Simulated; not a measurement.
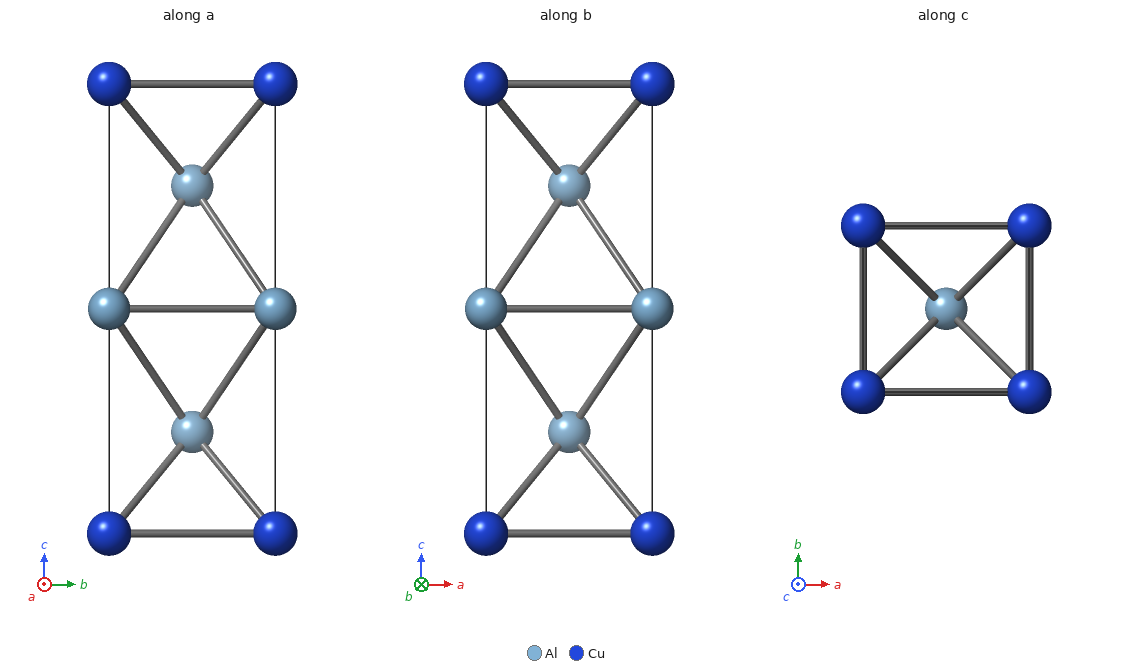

Structure drawing (ball-and-stick), viewed along the a axis, along the b axis and along the c axis. Atoms at the boundary of the conventional unit cell (the box) are drawn once for each face, edge or corner they touch.

Cell constants: a = 2.78 Å, b = 2.78 Å, c = 7.51 Å, α = 90.00°, β = 90.00°, γ = 90.00°.

The composition is Al3Cu.

**Identify the space group.**

P4/mmm (No. 123), with Al on 1b, Al on 2h and Cu on 1a.

**Describe the bonded network.**

The bonds build a three-dimensional framework.

The cell started as a structure listed in the Materials Project. Earlier steps of the study, as a rule a relaxation of our own, may have changed the cell and positions, so they can lie some per cent off the listed ones. It was run through an electronic-structure code as a DFT input.

Run time: a run of the r2SCAN single point behind this (4 atoms in its input) took 6.5 s on one thread of Arm Neoverse V1, with a peak memory of 0.47 GiB. The host was shared, and the program was a development build.
